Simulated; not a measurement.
System: zincblende MgTe, space group F-43m, 2 atoms in the primitive cell, in a cell relaxed beforehand; cubic a = 6.370 Å. Here all lengths are changed by ±0.5 %, and the atoms are carried along without relaxing. Level of theory: LDA, built-in PAW set, no spin polarisation, no spin-orbit coupling, 8×8×8 k mesh, 420 eV cutoff.

Unstrained, the conduction levels that are followed lie 2.38 eV (Γ), 2.66 eV (X) and 3.17 eV (L) above the valence top at Γ.

**How will the band edges respond?**

For each 1 % of strain: −136 meV at Γ, +44 meV at X and −75 meV at L. Over dlnV = 3 % that gives deformation potentials of −4.5 eV at Γ, +1.5 eV at X and −2.5 eV at L, against the valence top.

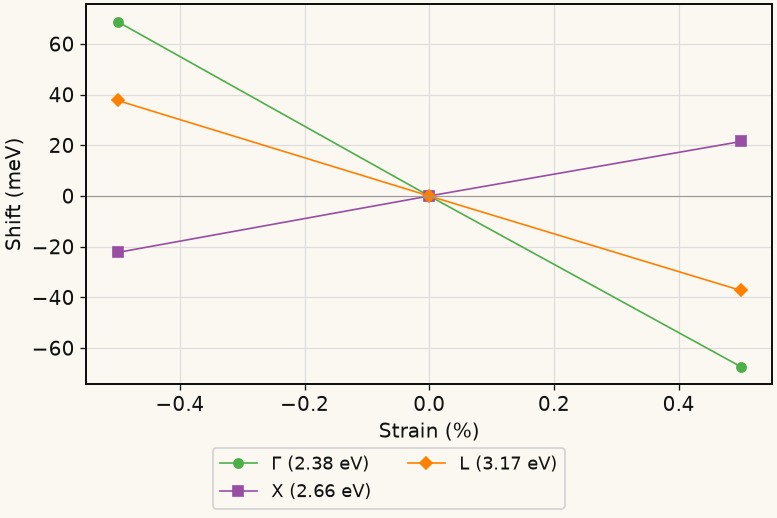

Shifts of the lowest conduction level at the points named, against the centre of the valence top at Γ (unstrained energies in the legend).

Spin-orbit coupling is left out, which matters for Te. The PAW data sets were made with another functional. LDA, GGA and most meta-GGA functionals understate gaps. The usual form of MgTe is wurtzite or NiAs-type.

Timing: 3 timed runs behind this (inputs of 2 atoms) took 4.6 s of wall time each, on one thread of Arm Neoverse V1. Launch command: `dft run input.yaml --threads 1 --pin off --max-ram 3072MiB --backend cpu --events-out ev --progress --plain --runs-dir out`. The hosts were shared, so the times are rough. The program was a development build.
